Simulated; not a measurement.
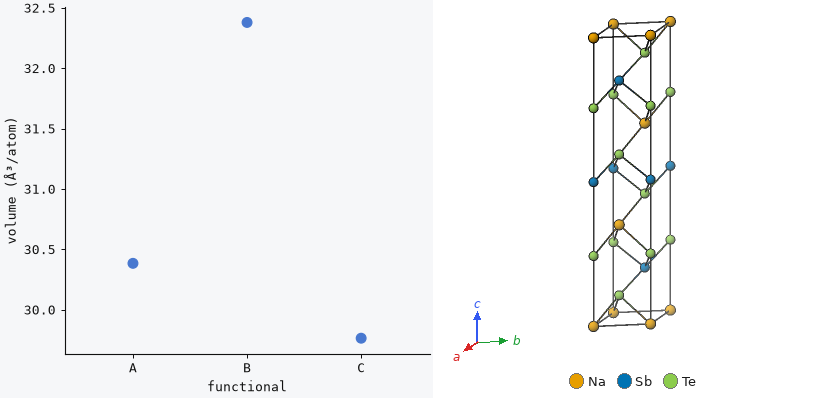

The figure shows the volume by functional for NaSbTe₂, space group R-3m (No. 166). The labels are replaced by letters. In alphabetical order the cases are: LDA; PBE; PBE+D3(BJ). The conventional cell is drawn beside the plot.

Cell as given: a = 7.978 Å, b = 7.978 Å, c = 7.978 Å, α = 32.02°, β = 32.02°, γ = 32.02°; 4 atoms.

Calculation: volume and cell lengths of one structure relaxed by several density functionals; plane waves with PAW datasets, Γ-centred k mesh. All runs: no spin polarisation.

- occupations: Gaussian
- smearing width: 0.02 eV

The space group named is that of the starting cell.

> Which letter stands for which functional?

A: PBE+D3(BJ) (30.4 Å³/atom); B: PBE (32.4 Å³/atom); C: LDA (29.8 Å³/atom).

Limits of the calculation: a crossing between the sampled k points may be missed; odd k mesh can miss points on the zone edge.

Timing: 3 of the runs behind this (inputs of 4 atoms) took 94 s to 1.8 min of wall time each, on one thread of Arm Neoverse V2. The hosts were shared, so the times are rough. The program was a development build.
